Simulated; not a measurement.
Input of the run:

```yaml
crystal:
  lattice:
    - [0.0, 3.49531583, 2.2094130648]
    - [1.2516321, 0.0, 2.2094130648]
    - [1.2516321, 3.49531583, 0.0]
  atoms:
    - { symbol: "N", position: [0.66665134, 0.66665134, 0.33334866] }
    - { symbol: B, position: [4.865e-05, 4.865e-05, 0.99995135] }
kpoints:
  mp_grid: { grid: [13, 13, 13] }
  band_path:
    path:
      - [0.0, 0.0, 0.0]
      - [-0.5, -0.5, 0.0]
      - [-1.0, -0.5, -0.5]
      - [-0.5, 0.0, -0.5]
      - [0.0, 0.0, 0.0]
      - [0.0, -0.362287339, -0.362287339]
      - [-0.5, -0.7018263169, -0.2018263169]
      - [-0.5, -0.5, 0.0]
    npoints: 8
scf:
  occupations: { method: fermi_dirac, width: 0.05 }
hamiltonian:
  xc: pbe
  pseudopotentials: { kind: all_electron, lapw: { basis_error: 0.001 } }
output:
  forces: true
  stress: true
  eigenvalues: true
```

System: BN, space group Fmm2 (No. 42), 2 atoms in the primitive cell, strain z of 0.02.

PBE, all-electron LAPW, no spin polarisation, no spin-orbit coupling, 13×13×13 k mesh, Fermi-Dirac smearing of 0.05 eV.

What does the calculation give for the electronic structure? The path is Γ–Y–T–Z–Γ–X–A1–Y.

The material is gapped. The gap along this path is 3.67 eV and indirect, from the valence-band top between A1 and Y to the conduction-band bottom at T; the smallest direct gap is 4.49 eV, between Γ and X. The direct gaps are 4.68 eV at X, 5.30 eV at A1 and 6.30 eV at Y.

LDA, GGA and most meta-GGA functionals understate gaps. The cell is at −3 GPa in this functional. Most measured crystals of this composition in the Crystallography Open Database have another space group (No. 194). In reduced coordinates of the cell that was run, Y is (−0.5, −0.5, 0), T is (−1, −0.5, −0.5), Z is (−0.5, 0, −0.5), X is (0, −0.362, −0.362) and A1 is (−0.5, −0.702, −0.202).

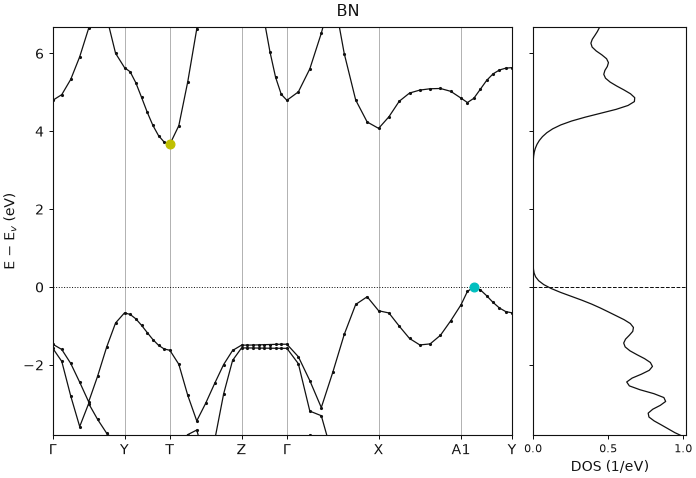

Band structure and density of states. Energies are counted from the top of the valence band. The path runs straight from each named point to the next. The DOS curve is built from the levels of the k mesh with Gaussians 0.55 eV wide, which also blur the band edges; ripples of that width can come from the mesh.

Cost: the PBE band structure behind this (2 atoms in its input) took 56 s of wall time on one thread of Arm Neoverse V2, with a peak memory of 0.58 GiB. The command was `dft run input.yaml --threads 1 --pin off --max-ram 3072MiB --backend cpu --events-out ev --progress --plain --runs-dir out`. The host was shared with other jobs. The program was a development build.
